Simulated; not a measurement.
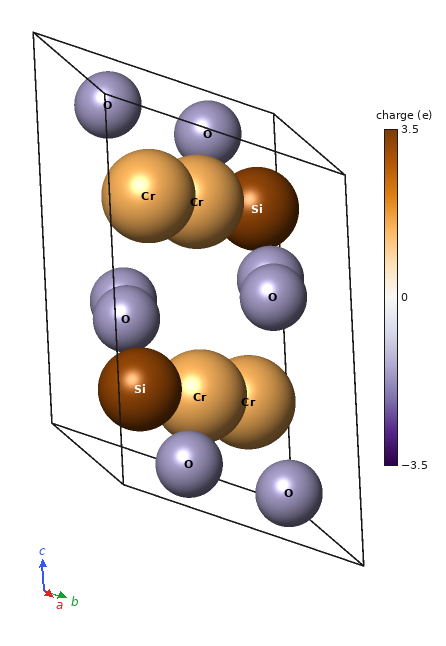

We look at a spheres-only model of the crystal slightly off an axis. The cell (the run's own, in a reduced setting) is outlined; an atom on or near a face, edge or corner is repeated at each equivalent position. The atoms of this Cr$_{2}$SiO$_{4}$ cell are coloured by their Bader charge.

All computed values are from the program, DFT, PAW plane waves, PBE+U. Settings: wavefunction cutoff 420 eV, k-points about 0.34 Å⁻¹ apart, Fermi-Dirac smearing of 0.1 eV, U_eff = 5.40 eV on Cr d, collinear spins. The state is antiferromagnetic.

### Interpret the colouring.

Most positive: Si; most negative: O. Charges: about Cr +1.5 e; Si +3.2 e; O -1.5 e.

Provenance: a structure as deposited in the Crystallography Open Database, scaled to 104.8 % of the listed volume; not relaxed. The program was used for an electronic-structure calculation on it.

Run time: the run behind this (14 atoms in its input) needed 1.8 min of wall time on 2 threads (processor not recorded). The program was a development build.
